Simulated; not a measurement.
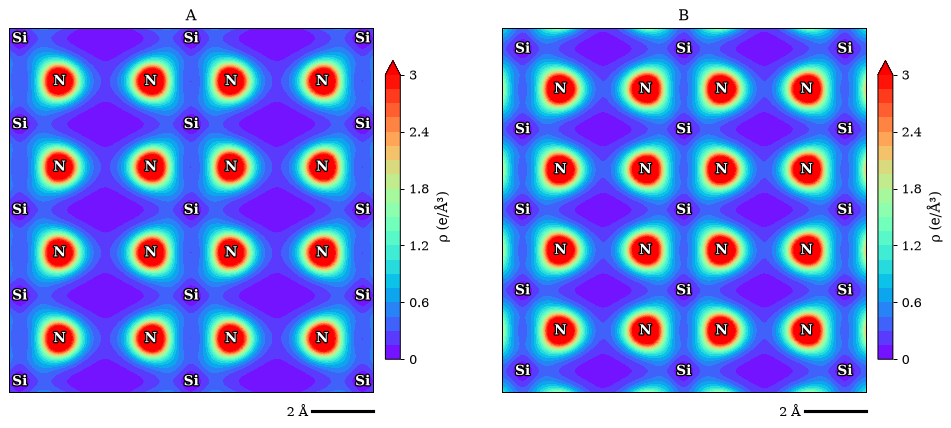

Si3N4. The valence electron density of two cells that differ in size, on the (101) plane of each (indices in the axes of the calculation cell), at one length scale and on one colour scale: A has 8.9 Å³ an atom and B 7.4.

Computed with DFT PBE, scalar-relativistic, plane waves, PAW.

In a PAW calculation such maps are meaningful between the atoms, not at the nuclei.

The larger cell:

```
Si N
1.0
     0.00000    3.97100    3.97100
     3.97100    0.00000    3.97100
     3.97100    3.97100    0.00000
Si N
6 8
Cartesian
  2.9783 2.9783 0.9928
  2.9783 0.9928 2.9783
  0.9928 2.9783 2.9783
  0.9928 0.9928 0.9928
  5.9565 5.9565 5.9565
  3.9710 3.9710 3.9710
  2.9161 2.9161 2.9161
  7.0114 4.9016 4.9016
  4.9016 4.9016 7.0114
  4.9016 7.0114 4.9016
  5.0259 5.0259 2.9161
  5.0259 2.9161 5.0259
  7.0114 7.0114 7.0114
  2.9161 5.0259 5.0259
```

The smaller cell: a = 5.278 Å, b = 5.278 Å, c = 5.278 Å, α = 60.00°, β = 60.00°, γ = 60.00°.

> What changes from the larger cell to the smaller?

From the larger cell to the smaller, one Si–N contact goes from 1.93 to 1.82 Å, and the density at its midpoint from 0.78 to 0.94 e/Å³; the pressure goes from −15 to 49 GPa; the Kohn–Sham gap goes from 3.1 eV to 3.9 eV.

Run times: of two timed runs behind this (PBE relaxation; inputs of 14 atoms), the shorter took 2.7 s of wall time and the longer 3 s, on 4 threads of Intel Xeon 6975P-C (Granite Rapids). Launch command: `dft run input.yaml --threads 4 --pin off --max-ram 10240MiB --backend cpu --events-out ev --progress --plain --runs-dir out`. The hosts were shared, and the program was a development build.
